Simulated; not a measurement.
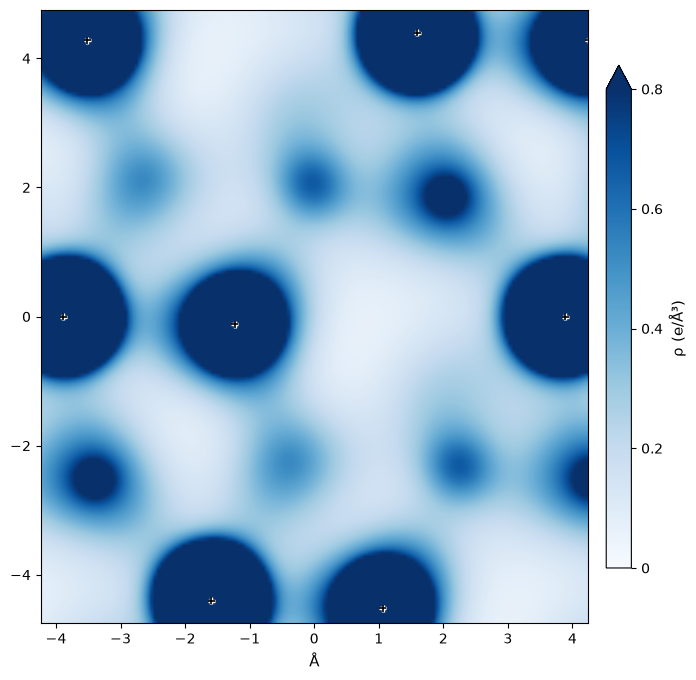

The valence electron density on a plane through atoms (crosses mark nuclei in the plane).

Level of theory: DFT PBEsol, scalar-relativistic, plane waves, PAW.

Candidates:
A. TaSeS, a = 3.39 Å, b = 3.39 Å, c = 6.41 Å, α = 90.00°, β = 90.00°, γ = 120.00°. Space group P3m1; a structure from a database of computed crystals, not necessarily the ambient phase; changed on purpose from its base cell (volume × 1.06, shape and atoms relaxed); computed without spin polarisation.
B. NbAs2, a = 9.33 Å, b = 3.36 Å, c = 7.77 Å, α = 90.00°, β = 119.38°, γ = 90.00°. Space group C2/m.
C. FeO, a = 4.16 Å, b = 4.16 Å, c = 4.16 Å, α = 90.00°, β = 90.00°, γ = 90.00°. Space group Fm-3m; changed on purpose from its base cell (volume × 0.94); computed pressure about 14 GPa in this cell; spin-polarised.

> Which system is this?

Candidate B: NbAs2 on the (11̄0) plane of the conventional cell, which holds Nb and As. Nb–As (2.66 Å): ρ at the midpoint is about 0.42 e/Å³. Nb–As (2.66 Å): ρ at the midpoint is about 0.42 e/Å³.

Wall times: PBEsol single point (2 runs, 2 to 6 atoms), 12 s to 3 min each; PBEsol fixed-volume relaxation (3 atoms), 3.9 min. They ran on one thread of various Arm Neoverse and Intel Xeon processors. Each time covers all that its run computed. The hosts were shared, so the times are rough. The program was a development build.
